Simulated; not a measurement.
## ZrS: 5 runs along one coordinate

System: ZrS (I4/mmm, 2 atoms in the cell).
Method: DFT PBEsol, scalar-relativistic, plane waves, PAW, no spin polarisation.

The 5 runs differ only in the geometry, by a strain of the cell at fixed fractional positions. Against run 3, the strain is εxx = η and εyy = η. The structure derives from an entry of the Crystallography Open Database.

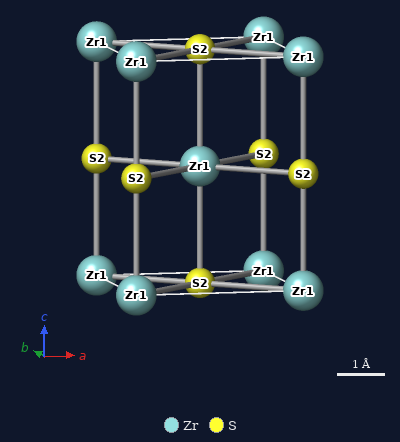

Figure 1. The structure of run 3 (ball-and-stick view of the cell 2 times as large as that of the calculation, set on its symmetry axes, seen slightly off an axis; atoms are numbered from 1 in the order of the input). An atom can appear more than once, as a periodic image.

### Input of run 3
```yaml
crystal:
  lattice:
    - [0.0, 2.625, 2.54625]
    - [2.625, 0.0, 2.54625]
    - [2.625, 2.625, 0.0]
  atoms:
    - { symbol: Zr, position: [0.0, 0.0, 0.0] }
    - { symbol: S, position: [0.5, 0.5, 0.5] }
basis:
  ecutwfc: 420
kpoints:
  mp_grid: { grid: [16, 16, 16] }
hamiltonian:
  xc: pbesol
scf:
  occupations: { method: gaussian, width: 0.15 }
output:
  forces: true
  stress: true
  eigenvalues: true
```

Command:
```bash
dft run input.yaml --threads 1 --pin off --max-ram 2560MiB --backend cpu --events-out ev --progress --plain --runs-dir out
```

Run 2 differs from it as follows:
```diff
-    - [0.0, 2.625, 2.54625]
-    - [2.625, 0.0, 2.54625]
-    - [2.625, 2.625, 0.0]
+    - [0.0, 2.585625, 2.54625]
+    - [2.585625, 0.0, 2.54625]
+    - [2.585625, 2.585625, 0.0]
```

### Results, with one run withheld

| run | strain parameter η (%) | free energy per atom, from the lowest run given (meV) | pressure (GPa) |
| --- | --- | --- | --- |
| 1 | −3.0000 | 2.44 | 6.96 |
| 2 | −1.5000 | ? | ? |
| 3 | 0.0000 | 0.00 | −2.21 |
| 4 | 1.5000 | 25.10 | −5.60 |
| 5 | 3.0000 | 63.55 | −8.36 |

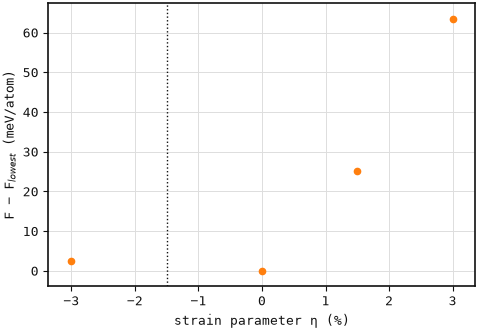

Figure 2. Free energy per atom of the runs given; the dotted line marks run 2.

Estimate the energy of run 2 from the others.

A quadratic polynomial in the coordinate, fitted to the 4 runs given, misses them by at most 0.92 meV per atom. With x = η − 0.3750, it reads F = 5.0413 + 12.963 x + 3.6025 x² (meV per atom). At run 2 it gives −6.60 meV per atom, and the run itself gives −8.67. The fit has its minimum at η = −1.4242 %. The fit misses that run by 2.07 meV per atom.

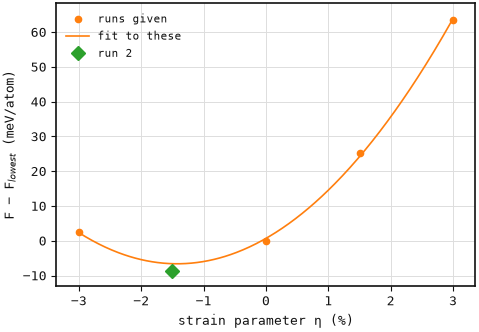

Figure 3. The fit and the withheld run.

### Output, shortened to warnings, some set-up lines, iterations and results (run 2)
```
Basis set: ecut = 420 eV, 645 PW (Γ), exchange–correlation on 50×50×50 points (8 copies of the dense FFT grid, shifted against one another)
Symmetry: 16 space group operations
k-points: 349 of 4096
Initial density: superposition of atomic densities (neutral atoms: chi_scale 0, normalization atom), corrected by the library's trained network
[...]
SCF iter   1: F=—  HF=-5016.609031 eV  |F-HF|=—  |Δ(HF+E_count)|=         —  Δρ=4.06e-3  dr2=6.46e-3  ethr=1.77e-3  ⟨swp⟩=5.5  Hψ=56950  notcnv=0
SCF iter   2: F=—  HF=-5016.605981 eV  |F-HF|=—  |Δ(HF+E_count)|=   3.05e-3  Δρ=2.67e-3  dr2=2.71e-3  ethr=3.59e-5  ⟨swp⟩=1.5  Hψ=8990  notcnv=0
SCF iter   3: F=—  HF=-5016.605197 eV  |F-HF|=—  |Δ(HF+E_count)|=   7.84e-4  Δρ=6.07e-4  dr2=8.70e-5  ethr=1.50e-5  ⟨swp⟩=2.2  Hψ=7703  notcnv=0
SCF iter   4: F=—  HF=-5016.605195 eV  |F-HF|=—  |Δ(HF+E_count)|=   2.30e-6  Δρ=2.54e-4  dr2=1.37e-5  ethr=4.84e-7  ⟨swp⟩=2.7  Hψ=7928  notcnv=0
SCF iter   5: F=—  HF=-5016.605193 eV  |F-HF|=—  |Δ(HF+E_count)|=   1.27e-6  Δρ=5.78e-5  dr2=1.39e-6  ethr=7.60e-8  ⟨swp⟩=2.2  Hψ=8179  notcnv=0
SCF iter   6: F=-5016.605193 eV  HF=-5016.605193 eV  |F-HF|=1.36e-8  |Δ(HF+E_count)|=   4.31e-7  Δρ=8.92e-6  dr2=3.30e-8  ethr=5.56e-10  ⟨swp⟩=5.8  Hψ=26889  notcnv=0
SCF 1 converged in 6 iterations: F = -5016.605193 eV  dr2 = 3.30e-8
SCF converged after 6 iterations
Free energy (F): -5016.605193 eV
Harris-Foulkes:  -5016.605193 eV  (|F-HF|=1.36e-8)
Internal energy: -5016.592321 eV  (E = F + TS)
E sigma→0 (E₀):  -5016.598757 eV
Entropy (-TS):   -0.012872 eV (-6.436 meV/atom)
Fermi energy:    15.484688 eV
--- Per-component energies (eV) ---
  E_band       = -56.501338
  E_kinetic    = 447.282470
  E_local      = -665.170147  (includes V_loc(G=0)·N_el)
  E_nonlocal   = 109.520299
  E_hartree    = 210.395985
  E_xc         = -259.971196
  E_vxc        = -282.304019  (∫ρ·V_xc dr)
  E_paw        = -3484.464489  (= ΣΔE_a)
  E_vpaw       = -86.626024  (= ΣTr[D̂ρ^β])
  E_aug_tail   = 0.000026  (compensation charges beyond the density's cutoff)
  E_ewald      = -1374.412939
  E_core_change = 0.227670  (= ΣΔE_core)
  E_smearing   = -0.012872  (= −TS)
  E_closure    = -0.000000  (closes the sum)
  Σ components = -5016.605193   (vs F -5016.605193, Δ=0.00e0)
--- Forces (eV/Å), atoms counted from 1 ---
  atom   1  Zr    -0.00000000    -0.00000000     0.00000000
  atom   2  S      0.00000000    -0.00000000    -0.00000000
  max |Σ_I F_I| component: 2.37e-30 eV/Å
--- Stress (GPa, compression-positive) ---
        0.199057       0.000000       0.000000
        0.000000       0.199057       0.000000
        0.000000       0.000000       5.409064
  P = ⅓ Tr σ = 1.9357 GPa (19.357 kbar)
```

Cost: 5 timed runs behind this (PBEsol single point; inputs of 2 atoms) took 11 to 25 s of wall time each (median 24 s), on one thread of Intel Xeon at 2.5 GHz (Skylake/Cascade Lake). The hosts were shared, so the times are rough. The program was a development build.
